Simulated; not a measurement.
**Mo3Se4: density, localisation and related maps**

Input

```
crystal:
  lattice:
    - [4.7725, 2.7554041597, 3.7366666667]
    - [-4.7725, 2.7554041597, 3.7366666667]
    - [0.0, -5.5108083194, 3.7366666667]
  atoms:
    - { symbol: Mo, position: [0.223, 0.4129, 0.5461] }
    - { symbol: Mo, position: [0.5461, 0.223, 0.4129] }
    - { symbol: Mo, position: [0.4129, 0.5461, 0.223] }
    - { symbol: Mo, position: [0.777, 0.5871, 0.4539] }
    - { symbol: Mo, position: [0.4539, 0.777, 0.5871] }
    - { symbol: Mo, position: [0.5871, 0.4539, 0.777] }
    - { symbol: Se, position: [0.3792, 0.1274, 0.7447] }
    - { symbol: Se, position: [0.7447, 0.3792, 0.1274] }
    - { symbol: Se, position: [0.1274, 0.7447, 0.3792] }
    - { symbol: Se, position: [0.6208, 0.8726, 0.2553] }
    - { symbol: Se, position: [0.2553, 0.6208, 0.8726] }
    - { symbol: Se, position: [0.8726, 0.2553, 0.6208] }
    - { symbol: Se, position: [0.2137, 0.2137, 0.2137] }
    - { symbol: Se, position: [0.7863, 0.7863, 0.7863] }
basis:
  ecutwfc: 420
kpoints:
  mp_grid: { grid: [6, 6, 6] }
hamiltonian:
  xc: pbesol
scf:
  occupations: { method: gaussian, width: 0.1 }
output:
  forces: true
  stress: true
  eigenvalues: true
  populations: true
  write_density: true
  write_potential: true
  elf: true
  volumetric_format: npy
```

Run with:

```sh
dft run input.yaml --threads 4 --pin off --max-ram 10240MiB --backend cpu --events-out ev --progress --plain --runs-dir out
```

Below, planes, directions and counts refer to the conventional cell (a = 9.54 Å, b = 9.54 Å, c = 11.21 Å, α = 90.00°, β = 90.00°, γ = 120.00°).

Space group R-3; computed pressure about −2 GPa in this cell; computed without spin polarisation.

The calculation used DFT PBEsol, scalar-relativistic, plane waves, PAW.

The density is the valence pseudo-density of a PAW calculation; it isn't the true density close to the nuclei.

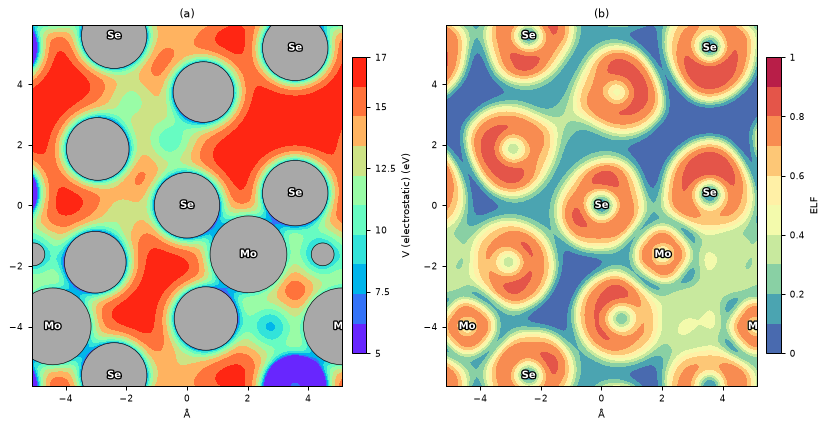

Figure 1. (a) electrostatic potential energy of an electron; (b) electron localisation function on the (100) plane of the conventional cell. Grey discs cover the atomic cores in the potential map.

Interpret the plot.

Answer. The section cuts through Mo and Se sites. Atoms just off the plane (Se, 0.3 Å away) can leave unmarked features too. Mo–Se (2.55 Å): the ELF is about 0.40 at the midpoint. Mo–Se (2.60 Å): the ELF is about 0.40 at the midpoint. The features right at Mo lie inside the PAW spheres, where the map follows smoothed inner orbitals and isn't to be read closely. Outside the cores the potential energy rises away from the atoms and is highest about 2.4 Å from the nearest atoms; its zero is arbitrary.

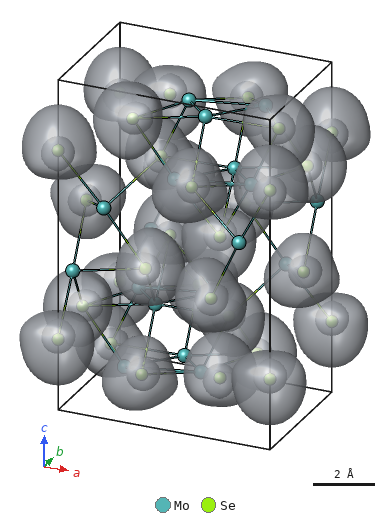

Figure 2. Isosurface of the ELF at 0.65 (grey), seen slightly off an axis. Core shells and regions of very low density are left out. Sticks mark near contacts.

What do the ELF domains correspond to?

Answer. At this value the surface marks out 24 regions wrapped around Se (the valence shell of each), counted in one cell of 42 atoms. Any copies at cell faces, edges or corners count once. Along the contacts the grid gives the following. Mo–Mo (2.68 Å): the ELF is about 0.45 at the midpoint.

Does the calculation give a band gap?

Answer. It has no gap at the Fermi level in this calculation; for some compounds with open d or f shells that is a failure of the functional, or of the magnetic order tried, and not a property.

The PBEsol single point behind this (14 atoms in its input) needed 37 s of wall time on 4 threads of Intel Xeon Platinum 8488C (Sapphire Rapids), with a peak memory of 1.7 GiB. The host was shared, so the time is rough. The program was a development build.
